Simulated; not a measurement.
# MnO: geometry relaxation (part 2 of 2)

The same run, continued: MnO (P6₃mc, 4 atoms in the cell); DFT PBEsol, scalar-relativistic, plane waves, PAW; cutoff 420 eV, 12×12×8 k-mesh, Gaussian smearing of 0.1 eV, collinear spins. The structure derives from an entry of the Crystallography Open Database. The run did not end well. It belongs to a series of runs on one base structure; here: volume × 0.88, shape and atoms relaxed.

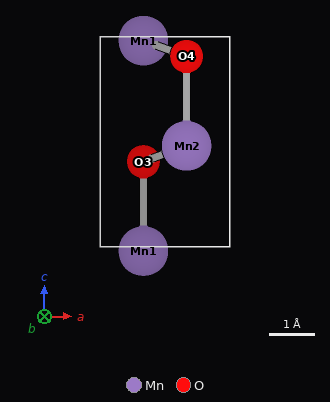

The geometry at step 3 of the log (ball-and-stick view of the cell of the calculation, along the b axis; atoms are numbered from 1 in the order of the input).

The program's output, continued:
```
SCF iter   1: F=—  HF=-8858.489321 eV  |F-HF|=—  |Δ(HF+E_count)|=         —  Δρ=1.71e-2 (↑1.71e-2 ↓1.39e-2)  dr2=1.01e-1  dr2_m=6.27e-2  M=9.272 μB ∫|m|=9.272 μB  β_m=0.30  ethr=2.40e-4  ⟨swp⟩=1.9  Hψ=36998  notcnv=0
preconditioner: auto → Kerker (q_TF=auto, 2.681 Å⁻¹)  [metal: Δε(μ)=0.019 eV  Ē_g=11.394 eV  σ=0.100 eV  W_gap=0.11  n_scr=20 (ndim 8)  ℏωp=27.7 eV  f_vac=0.056  D(μ)=2.40/eV (n_scr^D=22)]
spin=Collinear: Kerker preconditioning applied to the charge; magnetization (m = ρ↑ − ρ↓) channel mixes plain (no charge-response kernel on spin).
SCF iter   2: F=—  HF=-8858.477127 eV  |F-HF|=—  |Δ(HF+E_count)|=   1.22e-2  Δρ=1.24e-2 (↑1.24e-2 ↓1.02e-2)  dr2=5.41e-2  dr2_m=3.40e-2  M=9.259 μB ∫|m|=9.259 μB  β_m=0.65  ethr=2.40e-4  ⟨swp⟩=1.9  Hψ=8857  notcnv=0
SCF iter   3: F=—  HF=-8858.466630 eV  |F-HF|=—  |Δ(HF+E_count)|=   1.05e-2  Δρ=1.98e-3 (↑1.98e-3 ↓1.75e-3)  dr2=1.76e-3  dr2_m=3.60e-4  M=9.214 μB ∫|m|=9.214 μB  β_m=0.82  ethr=1.29e-4  ⟨swp⟩=2.8  Hψ=11306  notcnv=0
SCF iter   4: F=—  HF=-8858.466987 eV  |F-HF|=—  |Δ(HF+E_count)|=   3.57e-4  Δρ=1.36e-3 (↑1.36e-3 ↓4.01e-4)  dr2=5.01e-4  dr2_m=2.14e-4  M=9.220 μB ∫|m|=9.220 μB  β_m=0.68  ethr=4.19e-6  ⟨swp⟩=2.7  Hψ=13509  notcnv=0
SCF iter   5: F=—  HF=-8858.466658 eV  |F-HF|=—  |Δ(HF+E_count)|=   3.29e-4  Δρ=1.84e-4 (↑1.77e-4 ↓1.84e-4)  dr2=5.29e-5  dr2_m=1.12e-6  M=9.213 μB ∫|m|=9.213 μB  β_m=0.80  ethr=1.19e-6  ⟨swp⟩=2.2  Hψ=9737  notcnv=0
SCF iter   6: F=—  HF=-8858.466653 eV  |F-HF|=—  |Δ(HF+E_count)|=   5.11e-6  Δρ=9.34e-5 (↑9.34e-5 ↓8.83e-5)  dr2=6.78e-6  dr2_m=1.64e-6  M=9.213 μB ∫|m|=9.213 μB  β_m=0.90  ethr=1.26e-7  ⟨swp⟩=2.0  Hψ=8603  notcnv=0
SCF iter   7: F=—  HF=-8858.466657 eV  |F-HF|=—  |Δ(HF+E_count)|=   4.09e-6  Δρ=3.71e-5 (↑3.71e-5 ↓2.39e-5)  dr2=1.11e-6  dr2_m=1.14e-7  M=9.213 μB ∫|m|=9.213 μB  β_m=0.93  ethr=1.62e-8  ⟨swp⟩=2.0  Hψ=9665  notcnv=0
SCF iter   8: F=—  HF=-8858.466657 eV  |F-HF|=—  |Δ(HF+E_count)|=   1.28e-7  Δρ=1.08e-5 (↑1.08e-5 ↓8.46e-6)  dr2=1.39e-7  dr2_m=5.92e-9  M=9.213 μB ∫|m|=9.213 μB  β_m=0.97  ethr=2.65e-9  ⟨swp⟩=2.3  Hψ=9878  notcnv=0
SCF iter   9: F=-8858.466657 eV  HF=-8858.466657 eV  |F-HF|=8.44e-9  |Δ(HF+E_count)|=   6.62e-8  Δρ=5.57e-6 (↑3.89e-6 ↓5.57e-6)  dr2=3.10e-8  dr2_m=4.74e-9  M=9.213 μB ∫|m|=9.213 μB  ethr=3.32e-10  ⟨swp⟩=3.9  Hψ=28379  notcnv=0
SCF 5 converged in 9 iterations: F = -8858.466657 eV  dr2 = 3.10e-8
relax step   5: F+E_penalty+E_count = -8858.46665678 eV  Δ(F+E_penalty+E_count) = -1.536e-1 eV  max|allowed force component| = 7.640e-2 eV/Å  Δτ_max = 0.0942 Å  P = +3.391 GPa  Ω = 46.640 Å³  energy of the carried Pulay correction = -2.860e-17 eV  fix = [volume]  reactions: volume +3.391 GPa  (9 SCF iters, dr2 threshold 4.00e-7 eV, accepted)
Basis set: ecut = 420 eV, 889 PW (Γ), exchange–correlation on 48×48×72 points (8 copies of the dense FFT grid, shifted against one another)
iter 1 solved again at ethr=1.16e-4 eV; its pass at ethr=3.10e-3 eV (dr2=4.88e-2 eV) is discarded
SCF iter   1: F=—  HF=-8858.336442 eV  |F-HF|=—  |Δ(HF+E_count)|=         —  Δρ=1.12e-2 (↑1.12e-2 ↓9.82e-3)  dr2=4.96e-2  dr2_m=3.15e-2  M=9.019 μB ∫|m|=9.019 μB  β_m=0.30  ethr=1.16e-4  ⟨swp⟩=2.2  Hψ=40142  notcnv=0
preconditioner: auto → Kerker (q_TF=auto, 2.681 Å⁻¹)  [metal: Δε(μ)=0.018 eV  Ē_g=11.436 eV  σ=0.100 eV  W_gap=0.10  n_scr=20 (ndim 8)  ℏωp=27.7 eV  f_vac=0.070  D(μ)=1.99/eV (n_scr^D=20)]
spin=Collinear: Kerker preconditioning applied to the charge; magnetization (m = ρ↑ − ρ↓) channel mixes plain (no charge-response kernel on spin).
SCF iter   2: F=—  HF=-8858.330563 eV  |F-HF|=—  |Δ(HF+E_count)|=   5.88e-3  Δρ=7.52e-3 (↑7.52e-3 ↓7.18e-3)  dr2=2.81e-2  dr2_m=1.48e-2  M=9.022 μB ∫|m|=9.022 μB  β_m=0.64  ethr=1.16e-4  ⟨swp⟩=1.5  Hψ=6362  notcnv=0
SCF iter   3: F=—  HF=-8858.330602 eV  |F-HF|=—  |Δ(HF+E_count)|=   3.92e-5  Δρ=1.66e-3 (↑1.04e-3 ↓1.66e-3)  dr2=1.17e-3  dr2_m=1.79e-4  M=9.010 μB ∫|m|=9.010 μB  β_m=0.77  ethr=6.69e-5  ⟨swp⟩=2.3  Hψ=11220  notcnv=0
SCF iter   4: F=—  HF=-8858.331734 eV  |F-HF|=—  |Δ(HF+E_count)|=   1.13e-3  Δρ=6.10e-4 (↑3.32e-4 ↓6.10e-4)  dr2=1.90e-4  dr2_m=5.63e-5  M=9.001 μB ∫|m|=9.001 μB  β_m=0.88  ethr=2.78e-6  ⟨swp⟩=2.1  Hψ=9797  notcnv=0
SCF iter   5: F=—  HF=-8858.331923 eV  |F-HF|=—  |Δ(HF+E_count)|=   1.89e-4  Δρ=2.44e-4 (↑2.28e-4 ↓2.44e-4)  dr2=2.34e-5  dr2_m=1.74e-5  M=8.994 μB ∫|m|=8.994 μB  β_m=0.94  ethr=4.54e-7  ⟨swp⟩=2.5  Hψ=9664  notcnv=0
SCF iter   6: F=—  HF=-8858.331924 eV  |F-HF|=—  |Δ(HF+E_count)|=   1.11e-6  Δρ=8.37e-5 (↑8.37e-5 ↓3.95e-5)  dr2=3.14e-6  dr2_m=3.74e-7  M=8.992 μB ∫|m|=8.992 μB  β_m=0.97  ethr=5.56e-8  ⟨swp⟩=2.2  Hψ=9613  notcnv=0
SCF iter   7: F=—  HF=-8858.331926 eV  |F-HF|=—  |Δ(HF+E_count)|=   1.06e-6  Δρ=4.56e-5 (↑4.56e-5 ↓1.36e-5)  dr2=7.84e-7  dr2_m=2.06e-7  M=8.993 μB ∫|m|=8.993 μB  β_m=0.91  ethr=7.48e-9  ⟨swp⟩=2.9  Hψ=11674  notcnv=0
SCF iter   8: F=-8858.331925 eV  HF=-8858.331925 eV  |F-HF|=1.78e-7  |Δ(HF+E_count)|=   2.65e-7  Δρ=1.59e-5 (↑8.55e-6 ↓1.59e-5)  dr2=2.34e-7  dr2_m=1.10e-8  M=8.993 μB ∫|m|=8.993 μB  ethr=9.52e-10  ⟨swp⟩=4.1  Hψ=31268  notcnv=0
SCF 6 converged in 8 iterations: F = -8858.331925 eV  dr2 = 2.34e-7
relax step   6: F+E_penalty+E_count = -8858.33192507 eV  Δ(F+E_penalty+E_count) = +1.347e-1 eV  max|allowed force component| = 1.188e0 eV/Å  Δτ_max = 0.0658 Å  P = +3.630 GPa  Ω = 46.640 Å³  fix = [volume]  (8 SCF iters, dr2 threshold 4.00e-7 eV, rejected (line search))
iter 1 solved again at ethr=1.35e-4 eV; its pass at ethr=3.10e-3 eV (dr2=5.67e-2 eV) is discarded
SCF iter   1: F=—  HF=-8858.478999 eV  |F-HF|=—  |Δ(HF+E_count)|=         —  Δρ=9.00e-3 (↑9.00e-3 ↓8.56e-3)  dr2=5.66e-2  dr2_m=1.60e-2  M=9.086 μB ∫|m|=9.086 μB  β_m=0.30  ethr=1.35e-4  ⟨swp⟩=1.6  Hψ=35719  notcnv=0
```

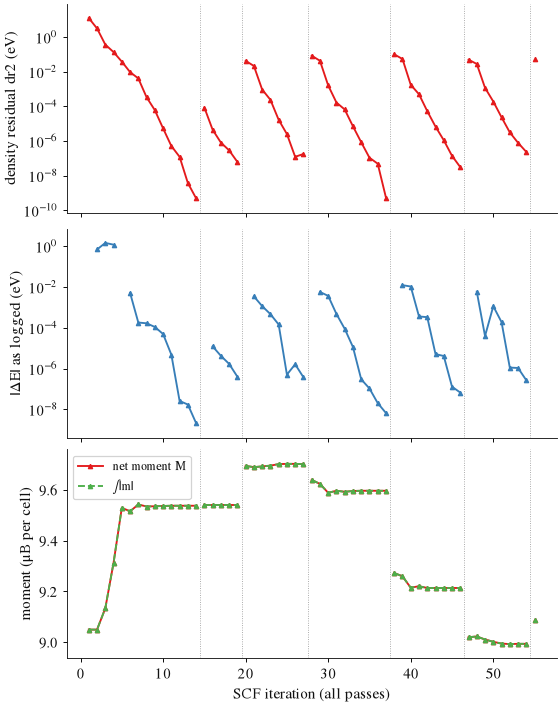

Convergence of the self-consistent field: density residual dr2, size of the energy change and magnetic moment against the SCF iteration. Dotted lines part the SCF passes that the log prints in full. The net moment goes from 9.0 to 9.1 μB per cell.

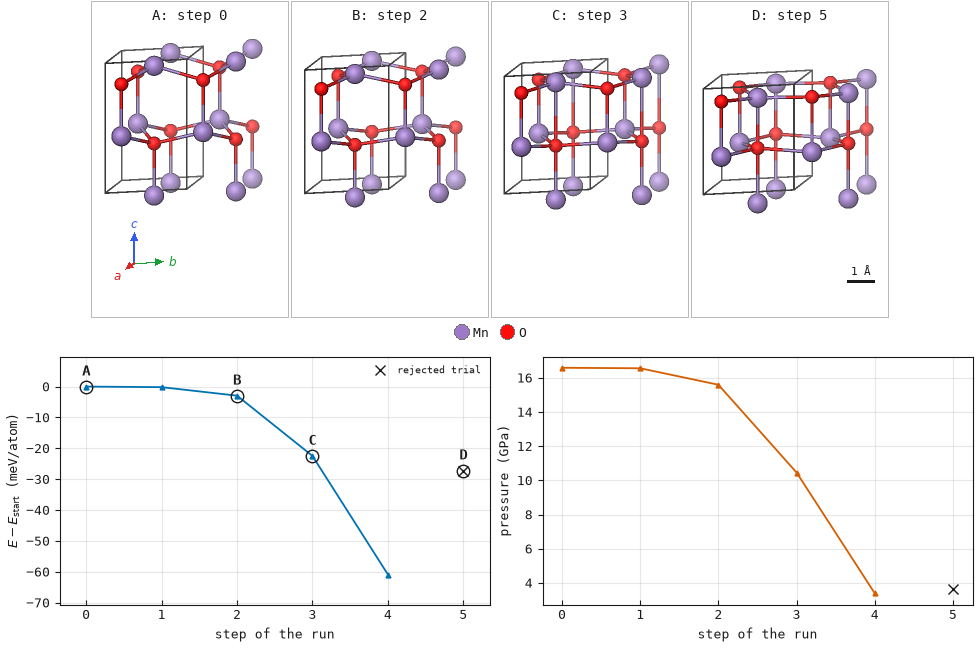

Frames of the relaxation (ball-and-stick view of the cell of the calculation, repeated 2 × 2 × 1, seen slightly off an axis) above the curves, on which the letters mark them (the first geometry is step 0 here and step 1 in the log).

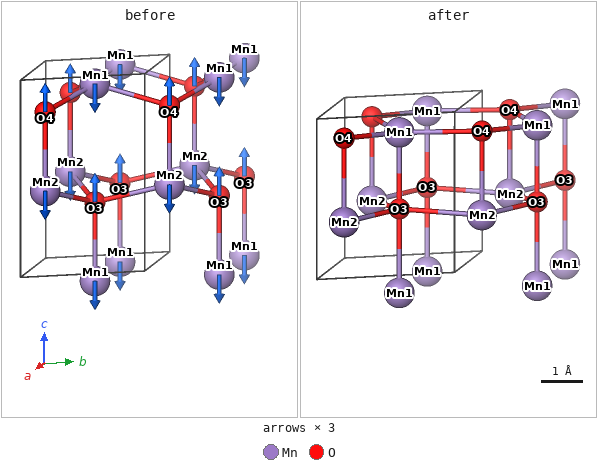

Before (left) and after (right) the relaxation, at one scale (ball-and-stick view of the cell of the calculation, repeated 2 × 2 × 1, seen slightly off an axis). The blue arrows give the displacements (without the part carried along by the change of the cell), magnified 3 times. The run was cut off at its time limit before the relaxation converged, so the last structure is only a point on the way. The largest moves relative to the cell, 0.25 Å, are those of Mn1, Mn2, O3 and O4. Largest moves by element: O 0.25 Å, Mn 0.25 Å. The drawn cell changes at constant volume: a = b 3.286 → 3.643 Å (+10.9 %), c 4.986 → 4.057 Å (−18.6 %). Among the contacts that change: Mn1–O3 2.986 → 1.934 Å, Mn1–O4 1.960 → 2.106 Å. New near contacts form: Mn1–O3 (2.99 → 1.93 Å), Mn2–O4 (2.99 → 1.93 Å). Among the angles that change: Mn1–O4–Mn2 104.6° → 87.4°, O3–Mn1–O4 104.6° → 87.4°, O4–Mn1–O4 113.9° → 119.8°. The space group stays P6_3mc (No. 186). After 5 geometry steps the energy has fallen by 27.2 meV per atom. Largest force component: 0.08 eV/Å at the start, 1.2 eV/Å at the end. Pressure: 16.59 GPa at the start and 3.63 GPa at the end. The line search rejected the trial step at point 5 (counted from 0) and went back. (Atoms are counted from 1 in the order of the input.)

```
preconditioner: auto → Kerker (q_TF=auto, 2.681 Å⁻¹)  [metal: Δε(μ)=0.018 eV  Ē_g=11.386 eV  σ=0.100 eV  W_gap=0.10  n_scr=20 (ndim 8)  ℏωp=27.7 eV  f_vac=0.047  D(μ)=1.88/eV (n_scr^D=20)]
spin=Collinear: Kerker preconditioning applied to the charge; magnetization (m = ρ↑ − ρ↓) channel mixes plain (no charge-response kernel on spin).
Step cancelled. What follows is not a result of the run: it is the report of the last solve that finished, which converged after 8 SCF iterations.
Magnetization: 8.9925 μB (25.4963 up, 16.5037 down)
Absolute magnetization: 8.9925 μB (∫|ρ↑−ρ↓|, with the PAW one-centre terms)
Spin contamination: 0.0327 ħ² per cell (⟨S²⟩ above its minimum at these occupations)
Per-site moments (μB) at R_I (Å): [(3.5076071836962655, 0.7976577336062519), (3.507607183696267, 0.7976577336062519), (0.2040382227567864, 0.7976577336062519), (0.20403822275678668, 0.7976577336062519)]
Free energy (F): -8858.331925 eV
Harris-Foulkes:  -8858.331925 eV  (|F-HF|=1.78e-7)
Internal energy: -8858.322287 eV  (E = F + TS)
E sigma→0 (E₀):  -8858.327106 eV
Entropy (-TS):   -0.009638 eV (-2.409 meV/atom)
Fermi energy:    12.500636 eV
--- Per-component energies (eV) ---
  E_band       = -543.498490
  E_kinetic    = 953.751870
  E_local      = -5016.940454  (includes V_loc(G=0)·N_el)
  E_nonlocal   = 604.416519
  E_hartree    = 2036.021681
  E_xc         = -367.070264
  E_vxc        = -471.444835  (∫ρ·V_xc dr)
  E_paw        = -2858.000438  (= ΣΔE_a)
  E_vpaw       = -685.344279  (= ΣTr[D̂ρ^β])
  E_aug_tail   = 0.005087  (compensation charges beyond the density's cutoff)
  E_ewald      = -4210.916165
  E_core_change = 0.409876  (= ΣΔE_core)
  E_smearing   = -0.009638  (= −TS)
  E_closure    = 0.000000  (closes the sum)
  Σ components = -8858.331925   (vs F -8858.331925, Δ=0.00e0)
--- Forces (eV/Å), atoms counted from 1 ---
  atom   1  Mn    -0.00000000    -0.00000000     1.18793372
  atom   2  Mn    -0.00000000    -0.00000000     1.18793372
  atom   3  O      0.00000000     0.00000000    -1.18773103
  atom   4  O      0.00000000     0.00000000    -1.18773103
  max |Σ_I F_I| component: 4.05e-4 eV/Å
--- Stress (GPa, compression-positive) ---
       -0.922334      -0.000000       0.000000
       -0.000000      -0.922334      -0.000000
        0.000000      -0.000000      10.963682
  P = ⅓ Tr σ = 3.0397 GPa (30.397 kbar)
--- Band table (eV; the first three rows and the last of 190) ---
  k-point 0 ↑: bands = ["-68.8041", "-68.7839", "-37.7716", "-37.7071", "-37.7071", "-37.6685", "-37.6615", "-37.6615", "-8.4372", "-7.3881", "5.2366", "5.5282", "5.5282", "6.0028", "6.0028", "7.8258", "9.0172", "9.0172", "9.9074", "10.3076", "10.3076", "11.1057", "11.7944", "11.7944", "11.9322", "12.1245", "12.1245", "18.0522", "20.8313", "21.8620", "21.8620"]
  k-point 1 ↑: bands = ["-68.8033", "-68.7847", "-37.7681", "-37.7053", "-37.7053", "-37.6729", "-37.6632", "-37.6632", "-8.3714", "-7.3935", "5.0610", "5.5010", "5.5010", "5.9174", "5.9174", "7.2460", "9.1625", "9.1625", "10.0524", "10.3462", "10.3462", "11.2260", "11.8161", "11.8161", "12.1328", "12.1328", "12.5327", "17.8043", "21.3214", "21.7754", "21.7754"]
  k-point 2 ↑: bands = ["-68.8011", "-68.7869", "-37.7581", "-37.7003", "-37.7003", "-37.6851", "-37.6680", "-37.6680", "-8.1913", "-7.4262", "4.7166", "5.4432", "5.4432", "5.7309", "5.7309", "6.1946", "9.5122", "9.5122", "10.3272", "10.4090", "10.4090", "11.3896", "11.8869", "11.8869", "12.1523", "12.1523", "13.7809", "17.3403", "21.5844", "21.5844", "22.5245"]
  k-point 94 ↓: bands = ["-64.4031", "-64.4031", "-33.5616", "-33.5616", "-33.3258", "-33.3258", "-33.3130", "-33.3130", "-7.0131", "-7.0131", "4.9213", "4.9213", "6.4497", "6.4497", "7.1488", "7.1488", "12.7249", "12.7249", "14.2279", "14.2279", "14.3330", "14.3330", "14.5561", "14.5561", "16.2675", "16.2675", "19.7557", "19.7557", "20.5053", "20.5053", "22.8057"]
End of that report.
Error: SIGTERM received: cancelled by the caller after 1 completed SCF iterations
```

Trajectory as extended XYZ (Å, eV, eV/Å), 6 frames, from step=1 to step=6:
```
4
Lattice="3.2865 0.0000 0.0000 -1.6432 2.8462 0.0000 0.0000 0.0000 4.9862" Properties=species:S:1:pos:R:3:forces:R:3 step=1 energy=-8858.22315 pressure_GPa=16.59
Mn    0.0000    1.8974   -0.0369    0.0000   0.0000  -0.0804
Mn    1.6432    0.9487    2.4562    0.0000   0.0000  -0.0804
O     0.0000    1.8974    1.9637    0.0000   0.0000   0.0804
O     1.6432    0.9487    4.4568    0.0000   0.0000   0.0804
4
Lattice="3.2893 0.0000 0.0000 -1.6446 2.8486 0.0000 0.0000 0.0000 4.9778" Properties=species:S:1:pos:R:3:forces:R:3 step=2 energy=-8858.22391 pressure_GPa=16.56
Mn    0.0000    1.8991   -0.0395    0.0000   0.0000  -0.0750
Mn    1.6446    0.9495    2.4494    0.0000   0.0000  -0.0750
O     0.0000    1.8991    1.9630    0.0000   0.0000   0.0751
O     1.6446    0.9495    4.4519    0.0000   0.0000   0.0751
4
Lattice="3.3701 0.0000 0.0000 -1.6851 2.9186 0.0000 0.0000 0.0000 4.7417" Properties=species:S:1:pos:R:3:forces:R:3 step=3 energy=-8858.23495 pressure_GPa=15.59
Mn    0.0000    1.9457   -0.0924    0.0000   0.0000  -0.2398
Mn    1.6851    0.9729    2.2785    0.0000   0.0000  -0.2398
O     0.0000    1.9457    1.9247    0.0000   0.0000   0.2397
O     1.6851    0.9729    4.2956    0.0000   0.0000   0.2397
4
Lattice="3.4564 0.0000 0.0000 -1.7282 2.9934 0.0000 0.0000 0.0000 4.5078" Properties=species:S:1:pos:R:3:forces:R:3 step=4 energy=-8858.31304 pressure_GPa=10.45
Mn    0.0000    1.9956   -0.1640    0.0000   0.0000  -0.4194
Mn    1.7282    0.9978    2.0899    0.0000   0.0000  -0.4194
O     0.0000    1.9956    1.9060    0.0000   0.0000   0.4194
O     1.7282    0.9978    4.1599    0.0000   0.0000   0.4194
4
Lattice="3.5484 0.0000 0.0000 -1.7742 3.0730 0.0000 0.0000 0.0000 4.2772" Properties=species:S:1:pos:R:3:forces:R:3 step=5 energy=-8858.46666 pressure_GPa=3.39
Mn    0.0000    2.0487   -0.2364    0.0000   0.0000  -0.0764
Mn    1.7742    1.0243    1.9022    0.0000   0.0000  -0.0764
O     0.0000    2.0487    1.8893    0.0000   0.0000   0.0764
O     1.7742    1.0243    4.0279    0.0000   0.0000   0.0764
4
Lattice="3.6434 0.0000 0.0000 -1.8217 3.1553 0.0000 0.0000 0.0000 4.0571" Properties=species:S:1:pos:R:3:forces:R:3 step=6 energy=-8858.33193 pressure_GPa=3.63 accepted=F
Mn    0.0000    2.1035   -0.2778    0.0000   0.0000   1.1879
Mn    1.8217    1.0518    1.7508    0.0000   0.0000   1.1879
O     0.0000    2.1035    1.8456    0.0000   0.0000  -1.1877
O     1.8217    1.0518    3.8742    0.0000   0.0000  -1.1877
```

The run was set up as follows.

Input file:
```yaml
crystal:
  lattice:
    - [3.2864703863, 0.0, 0.0]
    - [-1.6432351931, 2.8461668434, 0.0]
    - [0.0, 0.0, 4.9862040535]
  atoms:
    - { symbol: Mn, position: [0.3333333333, 0.6666666667, -0.0073983722], spin: 4.32 }
    - { symbol: Mn, position: [0.6666666667, 0.3333333333, 0.4926016278], spin: 4.32 }
    - { symbol: O, position: [0.3333333333, 0.6666666667, 0.3938283722], spin: 0.25 }
    - { symbol: O, position: [0.6666666667, 0.3333333333, 0.8938283722], spin: 0.25 }
basis:
  ecutwfc: 420
kpoints:
  mp_grid: { grid: [12, 12, 8] }
hamiltonian:
  xc: pbesol
scf:
  occupations: { method: gaussian, width: 0.1 }
output:
  forces: true
  stress: true
  eigenvalues: true
  populations: true
magnetization:
  spin_polarized: true
relax:
  adjacent_minimum: "off"
  f_tol: 0.01
  max_steps: 30
  cell: { stress_tol: 0.1, fix: [volume] }
```

Launch command:
```bash
dft run input.yaml --threads 1 --pin off --max-ram 2560MiB --backend cpu --events-out ev --progress --plain --runs-dir out
```

What the run reported:

```json
{"quantity": "outcome", "value": "stopped at the time limit"}
{"quantity": "space group (tolerance 0.01 Å)", "value": "P6₃mc (186)"}
{"quantity": "final cell", "value": "a = 3.643 Å, b = 3.643 Å, c = 4.057 Å, α = 90.00°, β = 90.00°, γ = 120.00°"}
{"quantity": "hardware", "value": "1 thread of Arm Neoverse V1, 24 GiB of memory available, shared host"}
{"quantity": "wall time", "value": "4.7 min"}
{"quantity": "peak memory", "value": "0.52 GiB"}
```

What went wrong:

The run was cut off by its time limit, so the output is incomplete.
